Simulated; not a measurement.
**Molecular dynamics, with input and output: AlH3O3 (part 2 of 2)**

AlH3O3 (28 atoms in the cell); DFT PBE, scalar-relativistic, plane waves, PAW, no spin polarisation; cutoff 420 eV, 2×2×1 k-mesh, Fermi–Dirac smearing of 0.05 eV. The structure derives from a Materials Project entry. It belongs to a series of runs on one base structure; here: dynamics from the start.

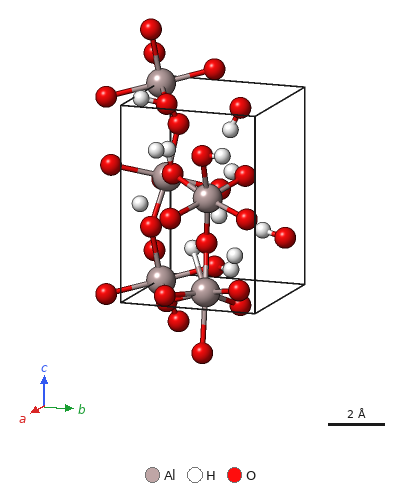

The geometry at step 189 of the log (ball-and-stick view of the cell of the calculation, seen slightly off an axis; bonded neighbours outside the cell are drawn too).

Output, continued:
```
--- Forces (eV/Å), atoms counted from 1 ---
  atom   1  Al     1.15739552    -0.52416929     1.01210686
  atom   2  Al    -2.13314070    -0.74575372    -1.34620854
  atom   3  Al    -0.46397067     1.17162408     2.38469383
  atom   4  Al    -1.11754076     1.14617558     0.16034346
  atom   5  H      1.25528752    -0.66779537    -0.77513127
  atom   6  H     -0.08910838    -0.21947814     0.25301166
  atom   7  H      1.27442886     1.85270266     0.30268440
  atom   8  H      1.18117363     1.50502429     0.40829705
  atom   9  H     -0.29868233    -0.26719258    -1.20306438
  atom  10  H     -0.58653330     1.90223850    -0.08869554
  atom  11  H      1.02160944     2.22302710    -1.43789246
  atom  12  H      0.48774828     0.99301404     0.08354332
  atom  13  H      2.79755575    -3.31212420     1.48280565
  atom  14  H     -2.26412893     1.81380822     1.12692462
  atom  15  H     -0.33064171    -0.07054356    -0.13424454
  atom  16  H      0.39634416    -1.30169980    -0.37087578
  atom  17  O     -0.86305379    -0.84278539    -0.14631981
  atom  18  O      0.66781329    -2.20404360    -1.04552056
  atom  19  O     -0.96904724     1.56245298     1.98849279
  atom  20  O      1.29525390    -1.84623846     2.26855819
  atom  21  O     -0.13282745    -0.44160765    -0.52865180
  atom  22  O      0.60067656    -1.16914706     2.19285448
  atom  23  O     -0.34173654    -0.64134754    -2.14243501
  atom  24  O     -2.39123624     4.24097309    -0.75966266
  atom  25  O     -2.79659140    -2.29225793    -0.32045147
  atom  26  O      0.98723503     1.36540567    -0.50064589
  atom  27  O      1.63613639    -2.77113525    -1.29002939
  atom  28  O      0.01957302    -0.45916534    -1.57459327
  max |Σ_I F_I| component: 1.06e-4 eV/Å
--- MD trajectory: 330 steps, t = 0.0 → 165.0 fs ---
  final state: T = 1223.4 K   F+E_penalty+E_count = -9164.56656331 eV   E_kin = 4.427861 eV
```

Trajectory as extended XYZ (Å, eV, eV/Å), 8 of the 331 frames kept, from step=0 to step=330:
```
28
Lattice="5.0780 0.0000 0.0000 0.0000 5.1357 0.0000 0.0000 0.0000 7.2506" Properties=species:S:1:pos:R:3:forces:R:3 step=0 time_fs=0.0 energy=-9168.34110 temperature=1157.1
Al    1.2585    0.0002    3.6228   -0.0187  -0.0050  -0.0131
Al    1.2805    5.1355    7.2481    0.0187   0.0050  -0.0131
Al    3.7976    2.5677    3.6277   -0.0187   0.0050   0.0131
Al    3.8195    2.5680    0.0025    0.0187  -0.0050   0.0131
H     0.1505    1.0525    5.4595    0.2419  -0.3311   0.0047
H     0.4158    1.7094    2.1399   -0.0116  -0.0244   0.0847
H     1.0975    2.3675    0.1500   -0.0506  -0.0680  -0.0072
H     1.4415    2.7682    3.7753    0.0506   0.0681  -0.0072
H     2.1232    3.4263    5.7652    0.0116   0.0244   0.0847
H     2.3885    4.0832    1.8342   -0.2419   0.3311   0.0047
H     2.6895    1.5154    1.7910    0.2419   0.3311  -0.0047
H     2.9549    0.8585    5.1107   -0.0116   0.0244  -0.0847
H     3.6365    0.2003    7.1005   -0.0506   0.0680   0.0072
H     3.9805    4.9353    3.4752    0.0506  -0.0681   0.0072
H     4.6622    4.2772    1.4854    0.0116  -0.0244  -0.0847
H     4.9275    3.6203    5.4163   -0.2419  -0.3311  -0.0047
O     0.3753    1.6432    3.1396   -0.0405  -0.0166   0.1241
O     0.4449    1.6622    0.4380   -0.0358  -0.0101  -0.1087
O     0.6564    0.1950    5.4389   -0.0703   0.2432   0.0131
O     1.8826    4.9407    1.8137    0.0703  -0.2432   0.0131
O     2.0941    3.4734    4.0633    0.0358   0.0100  -0.1087
O     2.1637    3.4925    6.7649    0.0405   0.0166   0.1241
O     2.9144    0.9247    4.1109   -0.0405   0.0166  -0.1241
O     2.9839    0.9056    6.8126   -0.0358   0.0100   0.1087
O     3.1954    2.3729    1.8116   -0.0703  -0.2432  -0.0131
O     4.4216    2.7628    5.4369    0.0703   0.2432  -0.0131
O     4.6331    4.2301    3.1873    0.0358  -0.0100   0.1087
O     4.7027    4.2110    0.4857    0.0405  -0.0166  -0.1241
28
Lattice="5.0780 0.0000 0.0000 0.0000 5.1357 0.0000 0.0000 0.0000 7.2506" Properties=species:S:1:pos:R:3:forces:R:3 step=47 time_fs=23.5 energy=-9165.71012 temperature=1043.6
Al    1.3060    0.0736    3.6459   -0.8108  -0.4037   1.0644
Al    1.2897    5.1834    7.3229   -0.0842   0.9878  -1.8433
Al    3.6506    2.6846    3.5366    0.3272  -0.4168   2.1179
Al    3.7802    2.6831    0.0351   -0.6882  -1.0829  -1.8253
H     0.2302    1.1335    5.8266    0.6617  -1.0684  -2.2785
H     0.5124    1.9248    2.3272   -0.3820  -0.0953  -0.6717
H     1.0401    2.5458    0.4036    1.3252   1.0819  -0.9186
H     1.2232    2.7838    3.8326    0.3965   0.3536   0.5068
H     2.0638    3.6260    5.8409    0.0094  -0.4345  -0.8293
H     2.1917    4.1006    1.5715    0.2698  -0.1947   1.1180
H     2.4952    1.5045    1.7866    1.3944   1.4851  -0.1415
H     3.0013    0.9294    4.9751    0.0992  -0.2490   0.4782
H     3.8042    0.4184    7.1609   -1.4482  -0.5612  -0.5407
H     4.1458    5.0736    3.3406   -0.5294   0.2542   0.5779
H     4.4694    4.2165    1.4980    0.4632   0.5385   2.0785
H     4.9360    3.5339    5.2864   -0.5176  -0.2831   0.3388
O     0.2653    1.7393    3.2533    0.6747  -0.1808  -0.3970
O     0.4540    1.8082    0.5131   -1.7104  -2.3774   0.0751
O     0.6938    0.3017    5.4040   -0.6396   1.3405   3.5205
O     1.7595    4.9501    1.8218    0.5017   0.3567  -0.2114
O     1.9029    3.4665    4.1950    1.4848   0.0930  -1.3041
O     2.1426    3.6246    6.8199   -0.0924  -0.5993   1.2757
O     2.9239    0.9250    3.9886   -0.3950   0.6404  -0.4254
O     3.0004    0.8699    6.7398    0.7705   1.7025   1.2445
O     3.0615    2.3758    1.7758   -0.7140  -0.7374   0.2228
O     4.2812    2.7999    5.4230    0.3896   0.4522   0.3331
O     4.7632    4.3123    3.3533   -1.7563  -1.2092  -1.6158
O     4.5935    4.2329    0.5602    1.0003   0.6071  -1.9496
28
Lattice="5.0780 0.0000 0.0000 0.0000 5.1357 0.0000 0.0000 0.0000 7.2506" Properties=species:S:1:pos:R:3:forces:R:3 step=94 time_fs=47.0 energy=-9164.23104 temperature=1449.0
Al    1.2128    0.1628    3.7626   -1.3388  -0.0866   1.1431
Al    1.3288    5.2518    7.3324   -1.2188   1.3597  -0.5775
Al    3.4741    2.6605    3.6292    1.0840   0.6987   0.3885
Al    3.7899    2.6473   -0.0181   -0.6930  -0.7951   0.9879
H    -0.0821    1.2295    5.3885    0.8653  -0.3657   0.5481
H     0.2124    1.7061    2.1168   -0.2149   0.8484   0.0692
H     1.1892    2.5138    0.3389   -0.5609   0.0368   0.0654
H     0.9636    2.9499    3.9973    2.5017   0.9929  -0.5367
H     1.8134    3.5495    5.8240    1.2103  -0.2053   0.6976
H     2.4340    4.2699    1.7271   -2.2379   2.3272   2.6445
H     2.7670    1.3925    2.0095   -0.5016  -0.3236  -0.6020
H     3.1264    0.6990    5.0916   -0.6563   0.6638  -0.5017
H     3.7509    0.2534    7.3397   -1.2249   0.1381  -0.8435
H     4.0394    5.1266    3.4677   -0.9672   0.3537   0.0465
H     4.7870    4.2366    1.4892   -0.4935   0.9190  -0.8137
H     4.9099    3.4932    5.4303    0.2452   0.7121  -0.1759
O    -0.0329    1.7915    3.0835    2.4939  -1.3871   1.7071
O     0.4410    1.8951    0.6083   -0.3358  -0.8052  -1.1423
O     0.5899    0.4876    5.4786    0.0236  -0.5277   0.3068
O     1.7959    5.0971    2.1339    2.4947  -2.7556  -6.0597
O     1.8498    3.5701    4.1664   -1.7127  -1.8515   0.6078
O     2.1195    3.5988    6.8207   -0.7024  -0.4862  -0.0842
O     2.8895    0.9655    4.1387   -0.7654  -0.0522   1.2890
O     2.9521    0.7672    6.8104    1.3593   2.2784   1.3241
O     2.9575    2.3486    1.8941    0.5145   1.5524  -1.5390
O     4.3035    2.7482    5.4935   -0.6321  -0.0412  -0.3521
O     4.5115    4.2930    3.3108    0.5182  -0.8786  -0.4964
O     4.6611    4.4871    0.4817    0.9455  -2.3195   1.8990
28
Lattice="5.0780 0.0000 0.0000 0.0000 5.1357 0.0000 0.0000 0.0000 7.2506" Properties=species:S:1:pos:R:3:forces:R:3 step=141 time_fs=70.5 energy=-9163.50909 temperature=1051.4
Al    0.9113    0.3681    3.8295    2.4335  -3.6632   0.2369
Al    1.3340    5.3082    7.1553   -1.6920  -0.9105   2.3616
Al    3.3993    2.6549    3.7668   -0.1860  -0.2001  -2.1653
Al    3.8060    2.5232    0.1267   -0.3489   2.4597   1.4966
H     0.0380    1.5309    5.5326    0.7573  -1.5998   0.3725
H     0.1233    1.6193    2.1158    0.1682   0.2472  -1.0019
H     0.9375    2.6428    0.3521   -0.2896  -1.6992   0.3455
H     1.1437    2.9275    3.7827    0.5502   0.4306   0.9072
H     2.0869    3.4398    5.8962   -0.9762  -0.3210  -0.7874
H     2.4165    4.6058    2.5000    1.6152  -1.2598  -0.3479
H     2.1364    1.6938    1.8272    2.5558   1.8877   0.2771
H     2.8959    1.1651    5.3096   -0.9064  -0.8796  -0.8000
H     3.6225    0.2461    7.2893    1.2535  -0.8604   0.2655
H     3.7474    5.0362    3.6438   -1.2262   1.1033   0.4943
H     4.4798    4.4087    1.6676    1.1964   0.1230  -3.1446
H     4.7343    3.5820    5.0871    0.7135   0.4554   0.7813
O     0.1433    1.6494    3.0962   -2.4857   3.0778   1.6643
O     0.3676    1.7408    0.6635    0.7079   2.0457  -1.9487
O     0.4686    0.5293    5.5956   -0.6762   1.1758  -0.9024
O     1.7099    5.0817    2.1145   -1.6863   1.4068  -0.5168
O     1.7564    3.4585    4.4065   -0.1574   0.8582  -2.6581
O     1.9101    3.4774    6.8622    1.7408   1.3879   1.3277
O     2.5997    1.0945    4.3385    1.3852  -0.2360   0.1226
O     3.0255    0.9829    6.9709   -1.9594  -0.6107  -0.8583
O     2.9003    2.4749    1.8703   -0.9564  -1.6989   0.7154
O     4.3004    2.7699    5.3994   -0.6722  -0.3472   1.3540
O     4.2919    4.3014    3.3605    1.2605  -0.8367  -0.3850
O     4.7235    4.4168    0.5512   -2.1190  -1.5357   2.7938
28
Lattice="5.0780 0.0000 0.0000 0.0000 5.1357 0.0000 0.0000 0.0000 7.2506" Properties=species:S:1:pos:R:3:forces:R:3 step=189 time_fs=94.5 energy=-9163.81803 temperature=1179.6
Al    0.9247    0.2172    3.7613    0.5776   0.2675   1.3365
Al    1.1869    5.2195    7.2536   -0.3174   0.2943   0.7748
Al    3.4359    2.7080    3.7008    1.1717   0.2976   1.6289
Al    3.7689    2.7477    0.3171    0.0904  -0.4708  -2.7456
H    -0.0893    1.3196    5.6856    0.3893  -0.0327  -0.0101
H     0.2044    1.9313    2.3136    0.1326  -0.2596  -1.5507
H     0.9219    2.6599    0.5468   -0.5995  -2.0899  -1.0551
H     1.2581    2.8199    4.2300   -0.2800   0.5190  -0.2940
H     2.1001    3.0781    5.9647   -0.5092  -0.0908  -2.0737
H     1.3941    4.0520    2.2017    1.1332   0.9011  -0.6172
H     2.5820    1.8104    1.6182   -3.3811  -5.4024  -1.2368
H     2.8856    0.9767    5.2545   -0.3107  -0.2717   0.3239
H     3.4791    0.1740    7.1832    1.0339  -0.1868   0.4975
H     3.5682    5.3069    3.3286    1.2336  -1.6376   0.3279
H     4.5933    4.1807    1.9520   -0.7635   1.9727  -1.6131
H     4.5083    3.6736    5.5535    1.8444   5.9600   0.4450
O     0.0918    1.9265    3.2609    0.0402  -0.7808   1.3874
O     0.3237    1.8050    0.4640    0.8659   1.6211   1.6439
O     0.4224    0.4666    5.6161    0.1902  -1.0167  -1.1135
O     1.6595    5.0101    2.0565   -0.8272  -0.7475  -0.5232
O     1.9001    3.5718    4.2648   -0.7377   0.6213  -0.6325
O     2.1368    3.4755    6.8110    0.0971   1.9682   3.9210
O     2.6192    1.0620    4.3013    0.2053   0.4402  -1.6037
O     2.9651    0.9620    6.9284   -1.9763   0.6137   0.5290
O     3.0084    2.5057    1.9483    2.4907   4.4278   1.4923
O     4.3000    2.8249    5.4513   -2.2223  -5.3789  -0.2718
O     4.3189    4.5376    3.2584   -0.5264  -0.3605  -0.4992
O     4.5893    4.3397    0.6832    0.9550  -1.1777   1.5321
28
Lattice="5.0780 0.0000 0.0000 0.0000 5.1357 0.0000 0.0000 0.0000 7.2506" Properties=species:S:1:pos:R:3:forces:R:3 step=236 time_fs=118.0 energy=-9164.20291 temperature=1198.5
Al    0.9126    0.1046    3.7714    1.1622   0.1691  -1.2111
Al    1.0432    5.2106    7.3472    0.1535   1.6123   0.5445
Al    3.5573    2.8050    3.6628   -0.5767  -1.1261  -0.0657
Al    3.8268    2.8665    0.2220   -0.1868  -1.7379  -0.1538
H     0.2363    1.4063    5.6338   -0.6082  -0.9377  -0.0558
H     0.3931    1.9611    2.4163   -0.1147   0.2922   0.3155
H     1.1663    2.3658   -0.1611   -0.9703   0.1973   1.0320
H     1.0882    2.8374    4.0538    0.4612  -0.3075  -0.8345
H     1.9726    3.4857    6.0436    0.6291   0.1824  -0.2474
H     2.0156    4.3639    1.7920    1.2605  -1.7704   0.5943
H     2.4556    1.5682    1.5615    1.8245   1.8977   1.8404
H     2.6631    1.2281    4.9934   -0.2043   0.2101   4.0310
H     3.2313    0.1131    6.6442   -0.4313   1.8083   1.1434
H     3.6834    5.0588    3.8888   -0.5796   1.0195  -0.4426
H     4.2484    4.6525    1.5901   -0.3581   0.9572   2.3491
H     4.7572    3.8296    5.4059   -1.3379  -1.8452   0.6004
O     0.1887    1.9273    3.3833   -0.7693  -1.2230  -0.9464
O     0.3500    1.8880    0.1940    0.3314  -0.6949   1.3855
O     0.3668    0.4099    5.5143    0.8772  -0.6175   0.2557
O     1.4926    5.1252    1.9557   -0.5168   1.9602   0.4390
O     1.8400    3.5029    4.0471    0.2033   2.5439   1.6908
O     2.1527    3.6173    7.0119   -1.2585   0.0593  -1.1806
O     2.6969    1.0835    4.0939   -0.4520  -0.4948  -2.3733
O     2.7334    0.8727    7.0932    0.5879   0.1714  -1.9094
O     3.0416    2.4093    1.9281   -0.5121  -1.0343  -2.6557
O     4.2376    2.9333    5.5565    0.6331   2.3319  -0.9762
O     4.2826    4.5276    3.3000    0.7863  -1.7065   0.5351
O     4.6209    4.4209    0.7632   -0.0337  -1.9169  -3.7038
28
Lattice="5.0780 0.0000 0.0000 0.0000 5.1357 0.0000 0.0000 0.0000 7.2506" Properties=species:S:1:pos:R:3:forces:R:3 step=283 time_fs=141.5 energy=-9163.86060 temperature=927.9
Al    0.9017   -0.0230    3.7167   -1.0876   2.7257   1.1427
Al    0.9875    5.2251    7.4491   -0.3874   0.2581  -1.4939
Al    3.4522    2.8761    3.9226    0.1094  -1.2136  -2.6315
Al    3.7273    2.7283    0.2184    0.3099   0.5171  -0.2219
H    -0.5404    0.8670    5.4328    2.0601  -2.1584   0.6428
H     0.1680    1.7941    2.5112   -0.0468  -0.0175   0.5102
H     1.0905    2.4355    0.2452   -1.3064  -0.6133   0.4968
H     1.1944    2.9783    3.4371    0.1574  -0.9071   0.5638
H     1.9007    3.2242    6.1281    0.0490   0.9536   0.1993
H     2.3325    4.5574    2.0436   -1.7225   1.4562  -0.2984
H     2.6978    1.4686    1.6867    0.3809   2.8113   1.2733
H     2.5919    0.8682    5.3891    0.2844   0.4605  -0.3287
H     3.2132    0.2979    7.2043    2.2365  -2.0581   0.4543
H     3.5207    5.2979    3.8414    0.5385  -0.4388  -0.4758
H     4.4983    4.3790    1.7615   -0.2392   0.1923   0.0313
H     4.8927    3.1912    5.2700   -0.1149   0.2787   1.2243
O     0.2963    1.7557    3.5012   -1.7068   0.8558  -1.4079
O     0.3077    1.7917    0.3957   -0.0819   1.5210  -0.0145
O     0.1438    0.0802    5.5587    0.6520   2.4865  -0.2122
O     1.5712    5.2706    1.9623    2.5486  -2.0775   0.2213
O     1.8425    3.6520    3.8246   -0.2387  -0.6702   1.3788
O     2.1642    3.7280    6.9330   -2.0329  -1.0306   0.0861
O     2.6702    1.0428    4.3873    0.5687  -0.8488  -0.7197
O     2.6376    1.0038    7.0289   -0.9605   2.7507  -1.1104
O     3.0578    2.4878    1.8864   -0.1650  -3.0752   0.6391
O     3.9729    3.0855    5.6135    1.3481  -1.4467  -0.6549
O     4.2872    4.4510    3.2618   -0.9475   0.2841   1.4242
O     4.5372    4.3931    0.7547   -0.2052  -0.9960  -0.7186
28
Lattice="5.0780 0.0000 0.0000 0.0000 5.1357 0.0000 0.0000 0.0000 7.2506" Properties=species:S:1:pos:R:3:forces:R:3 step=330 time_fs=165.0 energy=-9164.56656 temperature=1223.4
Al    0.9386    0.1203    3.7558    1.1574  -0.5242   1.0121
Al    1.1240    5.2670    7.4170   -2.1331  -0.7458  -1.3462
Al    3.4681    2.6896    3.8405   -0.4640   1.1716   2.3847
Al    3.6894    2.6476    0.2161   -1.1175   1.1462   0.1603
H    -0.4271    0.8067    5.7360    1.2553  -0.6678  -0.7751
H     0.0858    1.9828    2.4637   -0.0891  -0.2195   0.2530
H     0.8631    2.0561    1.0504    1.2744   1.8527   0.3027
H     1.0473    2.7509    3.8233    1.1812   1.5050   0.4083
H     1.9174    3.5524    5.9728   -0.2987  -0.2672  -1.2031
H     2.0318    4.2258    2.0131   -0.5865   1.9022  -0.0887
H     2.7975    1.3261    2.2903    1.0216   2.2230  -1.4379
H     2.5437    0.7225    5.3996    0.4877   0.9930   0.0835
H     3.2898    0.2911    7.2481    2.7976  -3.3121   1.4828
H     3.7740    5.1259    3.7567   -2.2641   1.8138   1.1269
H     4.4770    4.4420    1.8093   -0.3306  -0.0705  -0.1342
H     4.2733    3.8984    5.7042    0.3963  -1.3017  -0.3709
O     0.2461    1.8911    3.4334   -0.8631  -0.8428  -0.1463
O     0.1153    1.7257    0.5943    0.6678  -2.2040  -1.0455
O     0.3071    0.1373    5.5447   -0.9690   1.5625   1.9885
O     1.6123    5.1677    1.8977    1.2953  -1.8462   2.2686
O     1.7997    3.6067    4.0713   -0.1328  -0.4416  -0.5287
O     1.9979    3.7817    6.8974    0.6007  -1.1691   2.1929
O     2.5930    1.0675    4.4747   -0.3417  -0.6413  -2.1424
O     2.7627    0.9928    7.0167   -2.3912   4.2410  -0.7597
O     3.2791    2.2922    2.1136   -2.7966  -2.2923  -0.3205
O     3.9767    2.9172    5.6625    0.9872   1.3654  -0.5006
O     4.3516    4.4954    3.3893    1.6361  -2.7711  -1.2900
O     4.5130    4.2856    0.8306    0.0196  -0.4592  -1.5746
```

Summary:

| quantity | value |
| --- | --- |
| outcome | finished |
| mean temperature over the second half | 1176 K |
| trajectory | 330 steps, 165 fs |
| ensemble | nvt_langevin |
| temperature in the input | 1200.0 K |
| time step | 0.5 fs |
| space group of the start (tolerance 0.01 Å) | P2₁2₁2₁ (19) |
| electrons treated | 96 |
| potential energy (free energy of the electrons) (last step) | −9164.5666 eV |
| Fermi energy (last step) | 6.866 eV |
| largest force (length of the vector) (last step) | 4.928 eV/Å |
| hardware | 1 thread of Intel Xeon (Granite Rapids), 10 GiB of memory available, shared host |
| wall time | 6.9 min |
| peak memory | 0.54 GiB |

Remarks:

The input asks for low accuracy. The k-point mesh is coarse for a cell of this size, so the results may not be converged. So short a trajectory is not equilibrated. The logged temperature at the start can lie below the typed one, since it is counted over all degrees of freedom.
